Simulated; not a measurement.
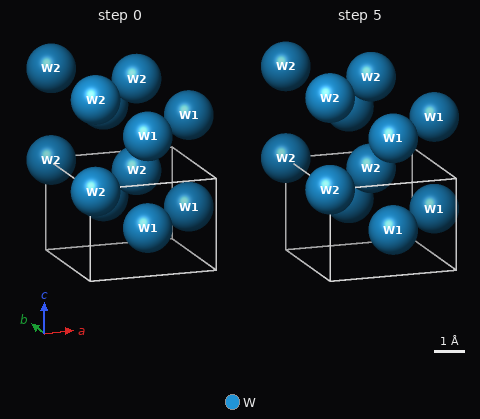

The structure of crystalline W (set up in P-1) before (left) and after (right) a relaxation, at one scale.

Style: spheres-only. Shown: the conventional cell (2 times the calculation's cell), repeated 1 × 1 × 2 with one cell outlined, slightly off an axis. Lengths and directions refer to the drawn axes.

Case: a zone-boundary wave of random shape, sigma 0.15 Å; relaxed back.

All numbers below come from DFT PBE, scalar-relativistic, plane waves, PAW. Set-up: plane-wave cutoff 420 eV; k-point mesh 10 × 10 × 10; occupations gaussian; smearing width 0.15 eV; no spin polarisation; cell and atoms relaxed; force threshold 0.01 eV/Å; at most 80 steps.

Describe what moved and what it gained.

Answer. The largest moves, 0.21 Å, are those of W1 and W2. W2 goes along [−2 0 1]. The cell stays as it was. Among the contacts that change: W1–W2 3.173 → 2.757 Å, W1–W2 (another image) 2.344 → 2.757 Å, W1–W2 (another image) 3.001 → 2.757 Å, W1–W2 (another image) 2.561 → 2.757 Å. The space group (tolerance 0.01 Å) goes from C2/m (No. 12) to Im-3m (No. 229). Over 4 accepted moves (5 points after the start) the energy falls by 489 meV per atom. The largest force component goes from 3.4 to under 0.0001 eV/Å. Pressure: 19.02 GPa at the start and −0.01 GPa at the end. The SCF was repeated once at an unchanged geometry on a basis and grid sized afresh for the cell, which shifted the energy by less than 0.05 meV per atom at most.

Cost: the PBE cell relaxation behind this (2 atoms in its input) took 47 s on 2 threads of Arm Neoverse V2, with a peak memory of 0.53 GiB. The command was `dft run input.yaml --threads 2 --pin off --max-ram 5120MiB --backend cpu --events-out ev --progress --plain --runs-dir out`. The host was shared, so the time is rough. The program was a development build.
